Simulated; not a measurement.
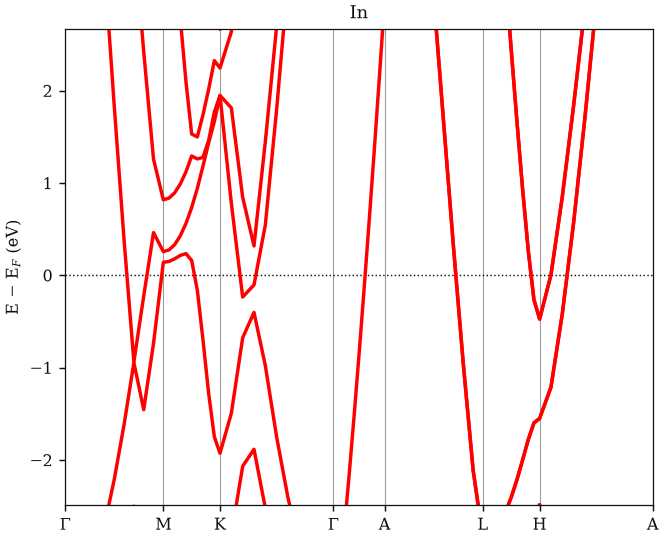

Band structure. Energies are counted from the Fermi level. The path runs straight from each named point to the next.

> What lattice type does the k path imply?

A hexagonal (primitive) lattice: the path Γ–M–K–Γ–A–L–H–A runs through the special points of its Brillouin zone.

The material is hcp In, space group P6_3/mmc, 2 atoms in the cell; a = 3.335 Å, c = 5.509 Å (hexagonal axes).

Method: r2SCAN, all-electron LAPW, no spin polarisation, no spin-orbit coupling, 9×9×5 k mesh, Fermi-Dirac smearing of 0.05 eV.

> Is there a gap at the Fermi level?

A metal: bands cross the Fermi level along this path.

Spin-orbit coupling is left out, which matters for In. This isn't the form of In at room conditions, which is tetragonal. Bands are joined in order of energy, so crossings between the computed points show as kinks or gaps.

Timing: the r2SCAN band structure behind this (2 atoms in its input) took 15 s of wall time on one thread of Arm Neoverse V2, with a peak memory of 0.36 GiB. The host was shared, so the time is rough. The program was a development build.
